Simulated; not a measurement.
## A series of single points on FeSi2

System: FeSi2 (P4/mmm, 3 atoms in the cell).
Method: Kohn-Sham DFT of a periodic cell, LDA, built-in PAW, spin-polarised.

The 5 runs differ only in the geometry, by an even scaling of the cell at fixed fractional positions. The structure derives from an entry of the Crystallography Open Database.

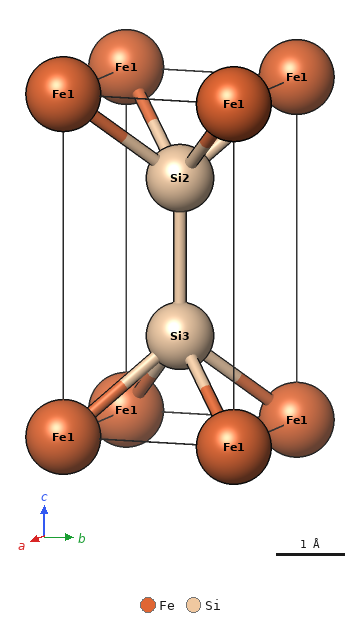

Figure 1. The structure of run 3 (ball-and-stick view of the cell of the calculation, seen slightly off an axis; atoms are numbered from 1 in the order of the input).

## Input of run 3
```yaml
crystal:
  lattice:
    - [2.684, 0.0, 0.0]
    - [0.0, 2.684, 0.0]
    - [0.0, 0.0, 5.128]
  atoms:
    - { symbol: Fe, position: [0.0, 0.0, 0.0], spin: 3.0 }
    - { symbol: Si, position: [0.5, 0.5, 0.73] }
    - { symbol: Si, position: [0.5, 0.5, 0.27] }
hamiltonian:
  xc: lda
  pseudopotentials: { kind: paw }
magnetization:
  spin_polarized: true
kpoints:
  mp_grid: { grid: [10, 10, 5] }
scf:
  occupations: { method: fermi_dirac, width: 0.05 }
output:
  forces: true
  stress: true
  eigenvalues: true
```

Command:
```bash
dft run input.yaml --threads 2 --pin off --max-ram 5632MiB --backend cpu --events-out ev --progress --plain --runs-dir out
```

Run 2 differs from it as follows:
```diff
-    - [2.684, 0.0, 0.0]
-    - [0.0, 2.684, 0.0]
-    - [0.0, 0.0, 5.128]
+    - [2.6659860344, 0.0, 0.0]
+    - [0.0, 2.6659860344, 0.0]
+    - [0.0, 0.0, 5.0935828556]
```

## Results, with one run withheld

| run | volume per atom (Å³) | free energy per atom, from the lowest run given (meV) | pressure (GPa) |
| --- | --- | --- | --- |
| 1 | 11.821 | 0.00 | 2.53 |
| 2 | 12.068 | ? | ? |
| 3 | 12.314 | 5.60 | −5.86 |
| 4 | 12.560 | 17.39 | −9.40 |
| 5 | 12.806 | 34.25 | −12.48 |

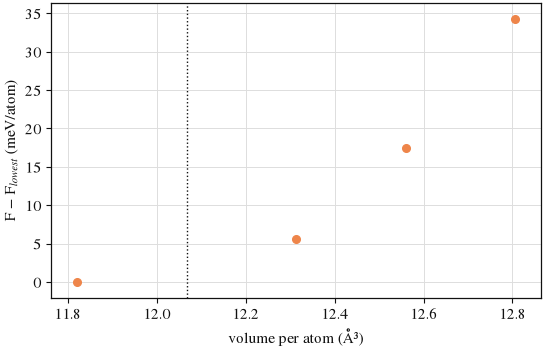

Figure 2. Free energy per atom of the runs given; the dotted line marks run 2.

What should run 2 give?

A quadratic polynomial in V^(−2/3) (the Birch–Murnaghan form), fitted to the 4 runs given, misses them by at most 0.03 meV per atom. With x = V^(−2/3) − 0.18700 Å⁻², it reads F = 7.6561 − 4099 x + 4.8307e+05 x² (meV per atom). At run 2 it gives −0.37 meV per atom, and the run itself gives −0.42. The slope of the fit gives a pressure −dF/dV of −1.91 GPa there, and the run prints −1.90 GPa. The fit has its minimum at 11.957 Å³ per atom, where V d²F/dV² gives 210 GPa. Cell shape and fractional positions are held, so this is the stiffness under even scaling; the relaxed bulk modulus wasn't computed.

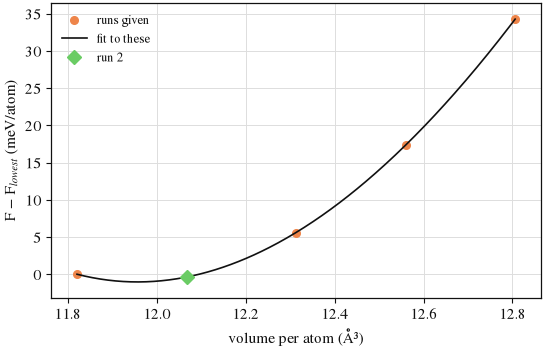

Figure 3. The fit and the withheld run.

## Output, shortened to warnings, some set-up lines, iterations and results (run 2)
```
WARN: the starting moments were not kept: the SCF closed with an absolute magnetisation of 3.6e-6 μB, where they sum to 3 μB in size (1 site). That is at most 0.1 of that sum. Measured as dr2_m measures the in/out step, that magnetisation stands 1.7e-11 eV from none, at or under the dr2_threshold of 1.0e-7 eV: it is no larger than a step whose dr2_m would equal this threshold. The system may hold …
Basis set: ecut = 420 eV, 701 PW (Γ)
Symmetry: 16 space group operations
k-points: 63 of 500
Initial density: superposition of atomic densities (chi_scale 0.1, normalization cell)
[...]
SCF iter   1: F=—  HF=-5639.067893 eV  |F-HF|=—  |Δ(HF+E_count)|=         —  Δρ=2.15e-1 (↑2.15e-1 ↓1.34e-1)  dr2=2.71e0  dr2_m=9.67e0  M=0.147 μB ∫|m|=0.302 μB  β_m=0.30  …
SCF iter   2: F=—  HF=-5637.524604 eV  |F-HF|=—  |Δ(HF+E_count)|=    1.54e0  Δρ=1.24e-1 (↑1.15e-1 ↓1.24e-1)  dr2=1.50e0  dr2_m=4.59e0  M=0.174 μB ∫|m|=0.340 μB  β_m=0.55  …
SCF iter   3: F=—  HF=-5642.516386 eV  |F-HF|=—  |Δ(HF+E_count)|=    4.99e0  Δρ=1.65e-1 (↑1.65e-1 ↓8.70e-2)  dr2=2.41e1  dr2_m=5.37e-1  M=0.071 μB ∫|m|=0.172 μB  β_m=0.32  …
SCF iter   4: F=—  HF=-5638.680843 eV  |F-HF|=—  |Δ(HF+E_count)|=    3.84e0  Δρ=3.29e-2 (↑3.01e-2 ↓3.29e-2)  dr2=9.46e-2  dr2_m=3.19e-1  M=0.112 μB ∫|m|=0.197 μB  β_m=0.38  …
SCF iter   5: F=—  HF=-5638.895106 eV  |F-HF|=—  |Δ(HF+E_count)|=   2.14e-1  Δρ=6.93e-3 (↑1.83e-3 ↓6.93e-3)  dr2=1.36e-2  dr2_m=5.42e-3  M=0.049 μB ∫|m|=0.085 μB  β_m=0.69  …
SCF iter   6: F=—  HF=-5638.906524 eV  |F-HF|=—  |Δ(HF+E_count)|=   1.14e-2  Δρ=1.62e-3 (↑1.62e-3 ↓1.24e-3)  dr2=8.00e-4  dr2_m=5.33e-4  M=0.001 μB ∫|m|=0.004 μB  β_m=0.76  …
SCF iter   7: F=—  HF=-5638.907134 eV  |F-HF|=—  |Δ(HF+E_count)|=   6.10e-4  Δρ=1.40e-3 (↑7.48e-4 ↓1.40e-3)  dr2=1.48e-3  dr2_m=3.77e-5  M=-0.003 μB ∫|m|=0.005 μB  β_m=0.69  …
SCF iter   8: F=—  HF=-5638.907331 eV  |F-HF|=—  |Δ(HF+E_count)|=   1.98e-4  Δρ=1.22e-4 (↑1.22e-4 ↓7.93e-5)  dr2=1.12e-5  dr2_m=2.24e-6  M=0.001 μB ∫|m|=0.002 μB  β_m=0.78  …
SCF iter   9: F=—  HF=-5638.907341 eV  |F-HF|=—  |Δ(HF+E_count)|=   9.21e-6  Δρ=9.74e-5 (↑9.74e-5 ↓2.51e-5)  dr2=4.97e-6  dr2_m=5.40e-7  M=0.001 μB ∫|m|=0.001 μB  β_m=0.81  …
SCF iter  10: F=—  HF=-5638.907341 eV  |F-HF|=—  |Δ(HF+E_count)|=   6.09e-7  Δρ=3.21e-5 (↑3.21e-5 ↓2.40e-5)  dr2=3.74e-8  dr2_m=2.59e-7  M=0.000 μB ∫|m|=0.000 μB  β_m=0.90  …
SCF iter  11: F=—  HF=-5638.907341 eV  |F-HF|=—  |Δ(HF+E_count)|=   4.68e-9  Δρ=4.88e-6 (↑4.88e-6 ↓3.51e-6)  dr2=1.63e-8  dr2_m=4.14e-10  M=0.000 μB ∫|m|=0.000 μB  β_m=0.94  …
SCF iter  12: F=—  HF=-5638.907341 eV  |F-HF|=—  |Δ(HF+E_count)|=   3.54e-9  Δρ=8.46e-7 (↑8.46e-7 ↓2.67e-7)  dr2=4.48e-10  dr2_m=4.33e-11  M=0.000 μB ∫|m|=0.000 μB  β_m=0.85  …
SCF iter  13: F=-5638.907341 eV  HF=-5638.907341 eV  |F-HF|=2.44e-10  |Δ(HF+E_count)|=  3.64e-12  Δρ=4.23e-7 (↑3.19e-7 ↓4.23e-7)  dr2=2.56e-10  dr2_m=1.14e-12  M=0.000 μB …
SCF 1 converged in 13 iterations: F = -5638.907341 eV  dr2 = 2.56e-10
WARN: the starting moments were not kept: the SCF closed with an absolute magnetisation of 3.6e-6 μB, where they sum to 3 μB in size (1 site). That is at most 0.1 of that sum. Measured as dr2_m measures the in/out step, that magnetisation stands 1.7e-11 eV from none, at or under the dr2_threshold …
SCF converged after 13 iterations
Magnetization: 0.0000 μB (12.0000 up, 12.0000 down)
Absolute magnetization: 0.0000 μB (∫|ρ↑−ρ↓|, with the PAW one-centre terms)
Spin contamination: 0.0000 ħ² per cell (⟨S²⟩ above its minimum at these occupations)
Per-site moments (μB) at R_I (Å): [(2.9232141965915793e-6, 0.9625580427572469), (-1.0188269310613913e-7, 0.9625580427572469), (-1.018826930517333e-7, 0.9625580427572469)]
Free energy (F): -5638.907341 eV
Harris-Foulkes:  -5638.907341 eV  (|F-HF|=2.44e-10)
Internal energy: -5638.897718 eV  (E = F + TS)
E sigma→0 (E₀):  -5638.902530 eV
Entropy (-TS):   -0.009623 eV (-3.208 meV/atom)
Fermi energy:    14.425093 eV
--- Per-component energies (eV) ---
  E_band       = -219.112722
  E_kinetic    = 450.624836
  E_local      = -3515.009378  (includes V_loc(G=0)·N_el)
  E_nonlocal   = 269.256001
  E_hartree    = 1566.550871
  E_xc         = -233.657788
  E_vxc        = -254.965978  (∫ρ·V_xc dr)
  E_paw        = -2276.371286  (= ΣΔE_a)
[...]
```

The program warns: starting moments were lost or changed.

Time and hardware: 5 timed runs behind this (LDA single point; inputs of 3 atoms) needed 3.5 to 3.8 s of wall time each (median 3.6 s), on 2 threads of Arm Neoverse V2. The hosts were shared with other jobs. The program was a development build.
